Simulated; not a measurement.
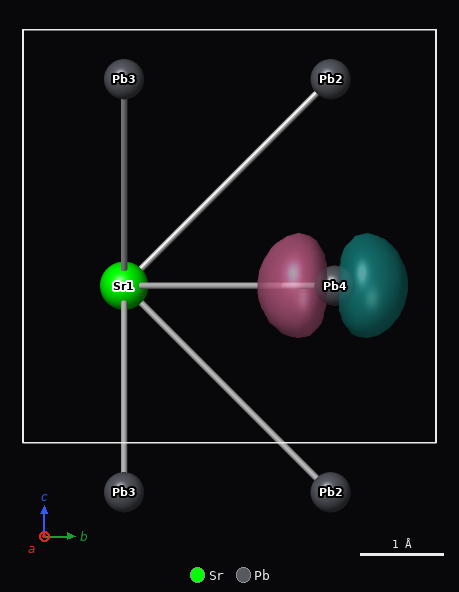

SrPb3: one atom of the 4-atom cell (and its periodic copies) was moved a little. Density after less density before, teal at +0.2 and pink at −0.2 e/Å³, seen along the a axis; cell a = 5.00 Å, b = 5.00 Å, c = 5.00 Å, α = 90.00°, β = 90.00°, γ = 90.00°. The lobes lie largely inside the PAW sphere, where the density is a smoothed one.

Space group Pm-3m. The cell comes from a database of computed structures, not from a measurement.

Theory: DFT PBE, scalar-relativistic, plane waves, PAW.

Which atom moved, and which way?

Pb4 moved towards the teal lobe, to the right in the picture. In the run the shift was 0.05 Å along [0 1 0] in the axes of the cell drawn.

How much does the computed force on the atom change?

The force on it changes by 0.11 eV/Å along the move, against it: a stiffness of about 2.2 eV/Å² for this sublattice shift.

Run times: 2.3 min (moved atom) and 38 s (base cell), on 1 thread of Arm Neoverse N1 (shared host).
